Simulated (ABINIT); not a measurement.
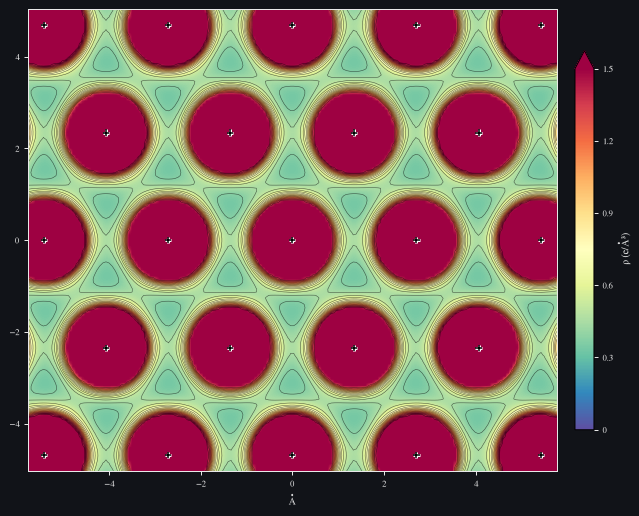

The valence pseudo-density on a plane through atoms (crosses mark nuclei in the plane).

Computed with ABINIT, Kohn-Sham DFT of a periodic cell, PBEsol, JTH PAW PBE v2.0.

Candidates:
A. CoSi2, a = 5.36 Å, b = 5.36 Å, c = 5.36 Å, α = 90.00°, β = 90.00°, γ = 90.00°. Space group Fm-3m; computed pressure about −4 GPa in this cell; spin-polarised.
B. Bi2Te2S, a = 4.33 Å, b = 4.33 Å, c = 30.07 Å, α = 90.00°, β = 90.00°, γ = 120.00°. Space group R-3m; not relaxed (largest force 0.8 eV/Å); computed pressure about −4 GPa in this cell.
C. Ir, a = 3.83 Å, b = 3.83 Å, c = 3.83 Å, α = 90.00°, β = 90.00°, γ = 90.00°. Space group Fm-3m.

Which candidate gave the map?

Answer. Candidate C: Ir on the (111) plane of the conventional cell, which holds Ir. Ir–Ir (2.71 Å): ρ at the midpoint is about 0.46 e/Å³.

Wall times: PBEsol single point (2 runs), 28 s to 7 min each; PBEsol band structure (5 atoms), 36 min. They ran on one thread of various AMD EPYC and Arm Neoverse processors. This isn't a like-for-like benchmark. The hosts were shared, so the times are rough.
